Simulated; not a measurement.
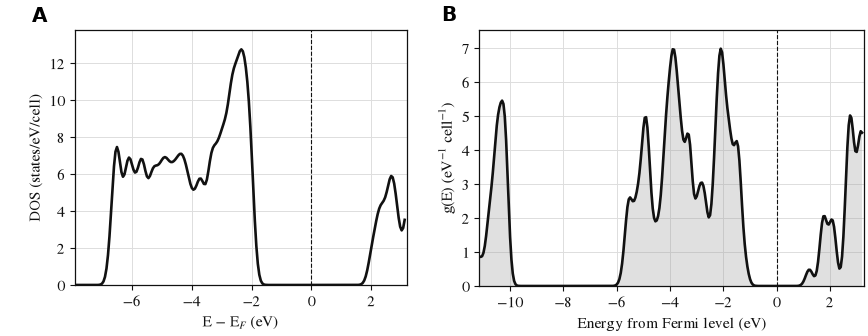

Two computed total densities of states (energies from the Fermi level, put mid-gap where there is a gap; curves built from the levels of the k mesh are broadened by Gaussians of 0.3 to 0.4 eV).

Match each plot to its system.
1. LiTaO₃, space group R3c, 10 atoms in the cell, hydrostatic strain +2.0%; PBE, the program
2. BaTiO₃, space group Pm-3m (No. 221), 5 atoms in the cell, cubic perovskite type, hydrostatic strain −2.0%; r2SCAN+SOC, the program

Answer. A is 1 (LiTaO₃: gap 3.8 eV, 10 atoms in the cell); B is 2 (BaTiO₃: gap 2.3 eV, 5 atoms in the cell).

Time and hardware: of two timed runs behind this, the shorter took 7 s of wall time and the longer 31 s, on 2 threads of AMD EPYC 7R13 (Zen 3), plus one NVIDIA H100 GPU for one of the runs. Shared hosts; development build.
